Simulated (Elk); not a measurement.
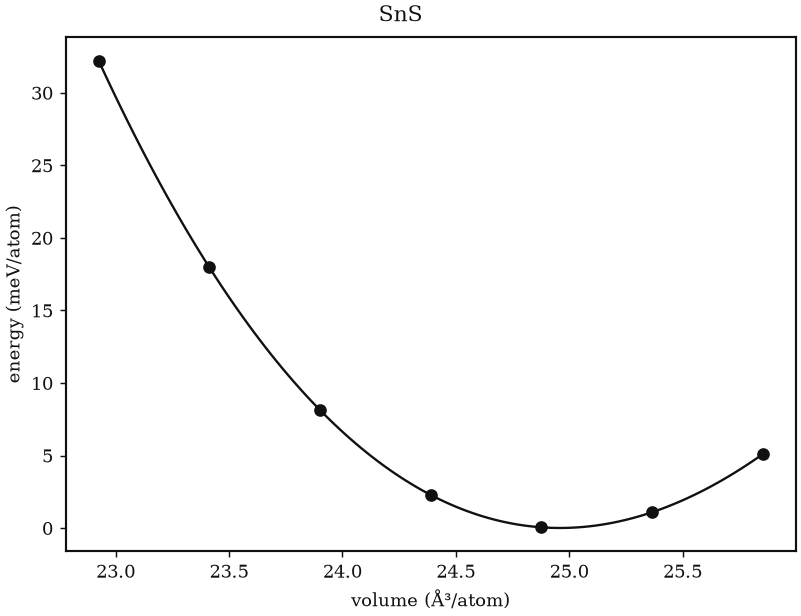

Computed with Elk 11.2.3 (patched build): all-electron LAPW DFT, no spin polarisation; energies at scaled volumes of the given cell, shape and fractions fixed, counted from the fit's minimum, third-order Birch-Murnaghan fit. Level: PBE.

```
         setting             value
          k mesh             8×8×8
     occupations       Fermi–Dirac
  smearing width           0.05 eV
      potentials  APW+lo converged
program settings         rgkmax 10
```

Cell as given: a = 4.101 Å, b = 4.101 Å, c = 4.101 Å, α = 60.00°, β = 60.00°, γ = 60.00°; 2 atoms.

**Figure.** Energy against volume for SnS, space group Fm-3m (No. 225).

A third-order Birch–Murnaghan fit gives V0 = 24.96 Å³/atom, B0 = 54 GPa and B′ = 4.0. The energy is 32.22 meV/atom at volume 22.93 Å³/atom and 5.08 meV/atom at 25.85 Å³/atom; the lowest computed point is at volume 24.88 Å³/atom (0.05 meV/atom), and no other minimum shows.

Input file:
```
tasks
  0
  33
  43
  53

xctype
  20

rgkmax
  10.0

gmaxvr
  20.0

lmaxapw
  10

lmaxo
  8

nrmtscf
  1.5

nxlo
  2

lorbcnd
  .true.

nempty
  8

epspot
  1e-06

epsengy
  1e-05

maxscl
  120

stype
  3

swidth
  0.001837466

tforce
  .true.

plot3d
  0 0 0
  1 0 0
  0 1 0
  0 0 1
  21 21 21

tshift
  .false.

sppath
  './'

avec
  0.00000000000 5.48020576141 5.48020576141
  5.48020576141 0.00000000000 5.48020576141
  5.48020576141 5.48020576141 0.00000000000

atoms
  2
  'Sn.in'
  1
  0.5000000000 0.5000000000 0.5000000000   0.000 0.000 0.000
  'S.in'
  1
  0.0000000000 0.0000000000 0.0000000000   0.000 0.000 0.000

ngridk
  8 8 8
```

Launched with:
```bash
OMP_NUM_THREADS=4 elk
```

Time and hardware: a run of the PBE single point behind this (2 atoms in its input) took 5.1 min of wall time on 4 threads of Arm Neoverse N1. The host was shared with other jobs, which can slow a run.
